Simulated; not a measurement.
**Pt₄CSe₈SO (slab): density, localisation and related maps**

Input file:

```
crystal:
  lattice:
    - [7.5434048737, 0.0, 0.0]
    - [-3.7717024368, 6.5327802516, 0.0]
    - [0.0, 0.0, 23.4097116858]
  atoms:
    - { symbol: Se, position: [0.3333333333, 0.1666666667, 0.3417385104] }
    - { symbol: Se, position: [0.3333333333, 0.6666666667, 0.3417385104] }
    - { symbol: Se, position: [0.8333333333, 0.1666666667, 0.3417385104] }
    - { symbol: Se, position: [0.8333333333, 0.6666666667, 0.3417385104] }
    - { symbol: Pt, position: [0.0, 0.0, 0.3967397569] }
    - { symbol: Pt, position: [0.0, 0.5, 0.3967397569] }
    - { symbol: Pt, position: [0.5, 0.0, 0.3967397569] }
    - { symbol: Pt, position: [0.5, 0.5, 0.3967397569] }
    - { symbol: Se, position: [0.1666666667, 0.3333333333, 0.4517432005] }
    - { symbol: Se, position: [0.1666666667, 0.8333333333, 0.4517432005] }
    - { symbol: Se, position: [0.6666666667, 0.3333333333, 0.4517432005] }
    - { symbol: Se, position: [0.6666666667, 0.8333333333, 0.4517432005] }
    - { symbol: O, position: [0.4166666667, 0.8333333333, 0.6597295297] }
    - { symbol: C, position: [0.4166666667, 0.8333333333, 0.6068668539] }
    - { symbol: S, position: [0.4166666667, 0.8333333333, 0.5380321744] }
basis:
  ecutwfc: 420
kpoints:
  mp_grid: { grid: [3, 3, 1] }
hamiltonian:
  xc: pbe
  dispersion: d3bj
scf:
  occupations: { method: gaussian, width: 0.1 }
output:
  forces: true
  eigenvalues: true
  write_density: true
  write_potential: true
  elf: true
  volumetric_format: npy
relax:
  adjacent_minimum: "off"
  f_tol: 0.04
  max_steps: 100
  constraints: [{ sites: [0, 1, 2, 3] }]
efield:
  axis: 3
  dipole_correction: true
  ramp_width: 0.04
```

Command:

```sh
dft run input.yaml --threads 4 --pin off --max-ram 10240MiB --backend cpu --events-out ev --progress --plain --runs-dir out
```

The fields are those of the relaxed geometry.

Method: DFT PBE+D3(BJ), scalar-relativistic, plane waves, PAW.

Core electrons are frozen (PAW), and the valence fields are smoothed inside the atomic spheres.

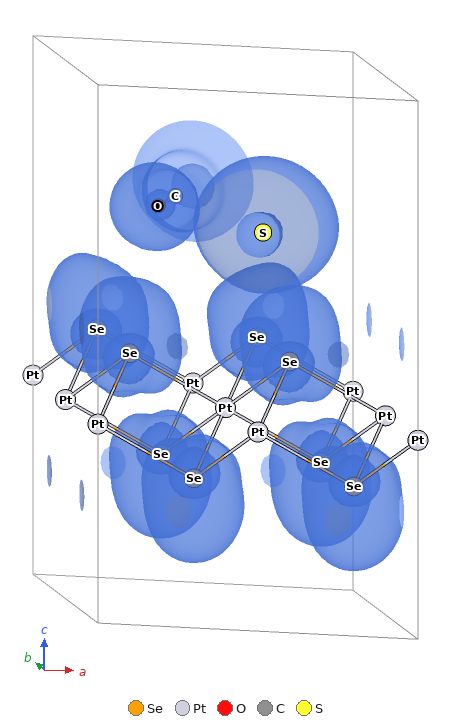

Figure 1. Isosurface of the ELF at 0.65 (blue), seen slightly off an axis. Only the valence region is drawn (cores and ρ < 0.01 e/Å³ removed). Sticks mark near contacts.

**Describe the localisation domains.**

The ELF exceeds this value in one region on O in which the atom's valence shell and bonds are merged, one region on S in which the atom's valence shell and bonds are merged and eight regions wrapped around Se (the valence shell of each), counted in one cell of 15 atoms. Counts are for one cell; the picture repeats the cell along the surface. Along the contacts the grid gives the following. C–O (1.17 Å): the ELF peaks at about 0.85 between the atoms (inside overlapping PAW spheres, so only a guide) (a multiple bond). C–S (1.57 Å): the ELF peaks at about 0.85 between the atoms: localised, covalent bonding.

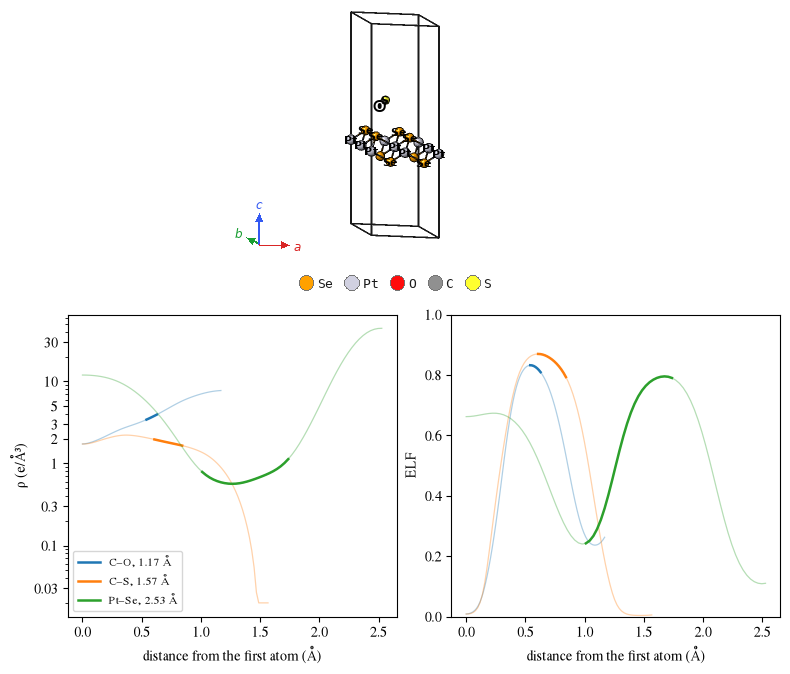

Figure 2. Valence electron density and electron localisation function along straight lines between neighbouring atoms. Thin, pale parts lie inside the atomic spheres. The structure is drawn too.

**Compare the contacts.**

C–O (1.17 Å): ρ is about 3.7 e/Å³ halfway; the ELF peaks at about 0.85 between the atoms (inside overlapping PAW spheres, so only a guide): a short, multiple covalent bond.
C–S (1.57 Å): the density is about 1.7 e/Å³ at the midpoint; the ELF peaks at about 0.85 between the atoms; localised, covalent bonding.
Pt–Se (2.53 Å): ρ is about 0.57 e/Å³ halfway; the ELF is about 0.50 at the midpoint.

**Does the calculation give a band gap?**

It is gapped, with a Kohn–Sham gap of 1.6 eV on the k-point mesh (the band edges may lie off the mesh, which would make the gap smaller).

Timing: the PBE+D3(BJ) relaxation behind this (15 atoms in its input) needed 11 min on 4 threads of Arm Neoverse V2, with a peak memory of 2.8 GiB. The host was shared with other jobs. The program was a development build.
